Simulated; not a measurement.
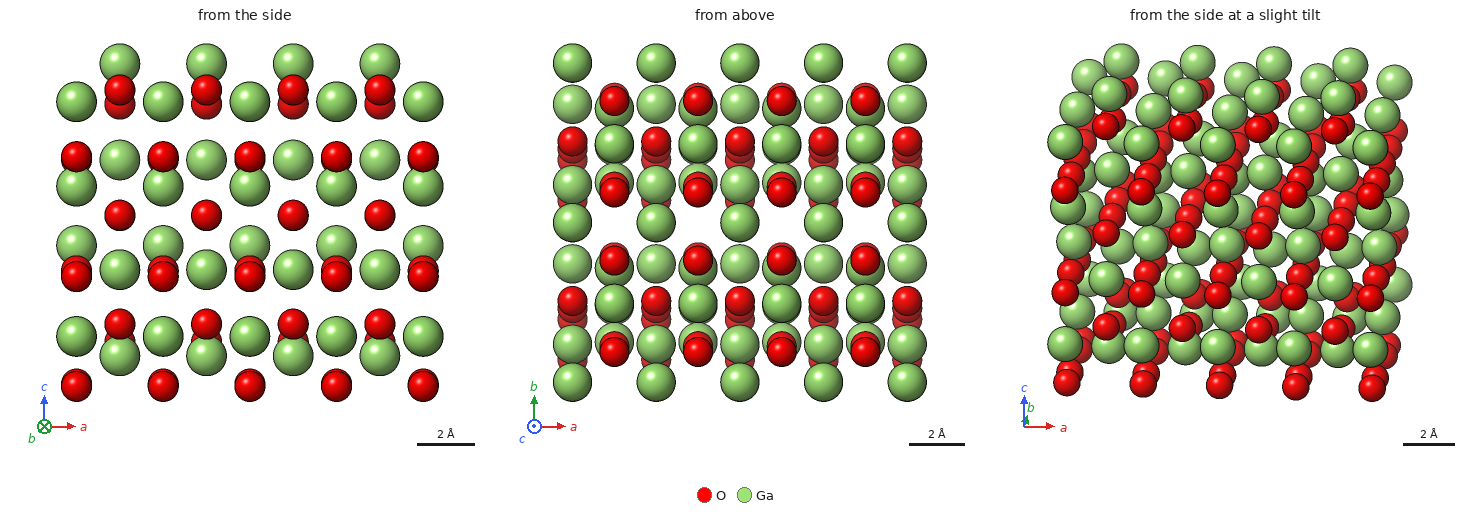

A spheres-only picture of a periodic slab, seen from the side, from above and from the side at a slight tilt. The surface normal points up in side views; the vacuum is left out. 4×2 cells are drawn in the plane, with atoms at the edges repeated.

The cell holds 8 Ga, 12 O. The slab was cut from bulk Ga2O3 (C2/m).

Which species face the vacuum on either side?

Answer. The top face ends in Ga, the bottom face in O. The faces differ, so the slab can carry a dipole.

Read the thickness off the scale bar.

Answer. About 11 Å from the lowest to the highest atom.

Along which plane was the crystal cut?

Answer. (1 0 0).

The initial geometry was a measured structure from the Crystallography Open Database, from which, or from its relaxed cell, a slab was cut. The atoms were relaxed in a fixed cell with DFT PBEsol, scalar-relativistic, plane waves, PAW.

The PBEsol relaxation behind this (20 atoms in its input) needed 7.3 min (wall time) on 2 threads of Intel Xeon 6975P-C (Granite Rapids), with a peak memory of 1.3 GiB. The host was shared, so the time is rough. The program was a development build.
